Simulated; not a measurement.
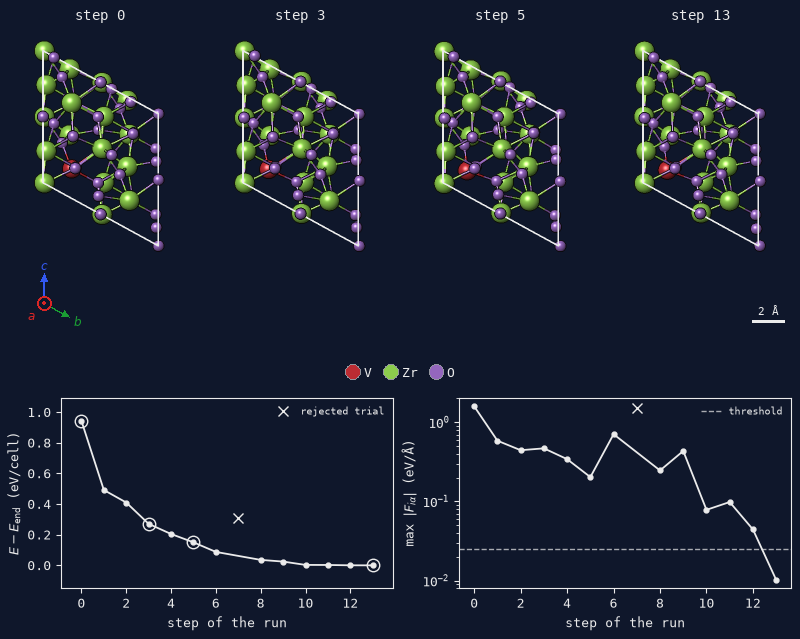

Frames of a relaxation of a defect cell of composition Zr₁₅VO₃₂, marked on the history of the run. A ball-and-stick model of the cell of the calculation (origin shifted), seen along the a axis.

Case: V on a Zr site (a), charge +0, atoms relaxed at the host's cell.

Computed with DFT PBE, scalar-relativistic, plane waves, PAW. Set-up: plane-wave cutoff 420 eV; k-point mesh 2 × 2 × 2; occupations gaussian; smearing width 0.01 eV; mesh shifted by (0.5, 0.5, 0.5); collinear spin; atoms relaxed in a fixed cell; force threshold 0.025 eV/Å; at most 45 steps.

Describe the path.

Answer. After 12 accepted moves (13 points after the start) the energy has fallen by 0.943 eV per cell of the calculation. Largest force component: 1.6 eV/Å at the start, 0.01 eV/Å at the end. The line search rejected the trial step at point 7 of the run, counted from 0. An O atom moves most: 0.34 Å roughly along [1 1 1]. Largest moves by element: O 0.34 Å, V 0.29 Å, Zr 0.12 Å. The lattice vectors keep their values. Near-neighbour distances that change, for instance: O–V 2.300 → 2.909 Å, O–V 2.045 → 1.733 Å, O–Zr 2.160 → 2.426 Å, O–Zr 2.182 → 2.424 Å. Bond angles that change, for instance: V–O–Zr 110.7° → 123.6°, V–O–Zr 107.9° → 120.3°, O–V–O 111.4° → 99.7°. Cost: 5.5 min on 4 threads of AMD EPYC 9R45 96-Core Processor (Zen 5) (shared host), peak memory 3.1 GiB. From step 0 to 3: an O atom moves most (0.21 Å), energy −0.672 eV per cell of the calculation. From step 3 to 5: an O atom moves most (0.27 Å), energy −0.121 eV per cell of the calculation. From step 5 to 13: an O atom moves most (0.13 Å), energy −0.150 eV per cell of the calculation.
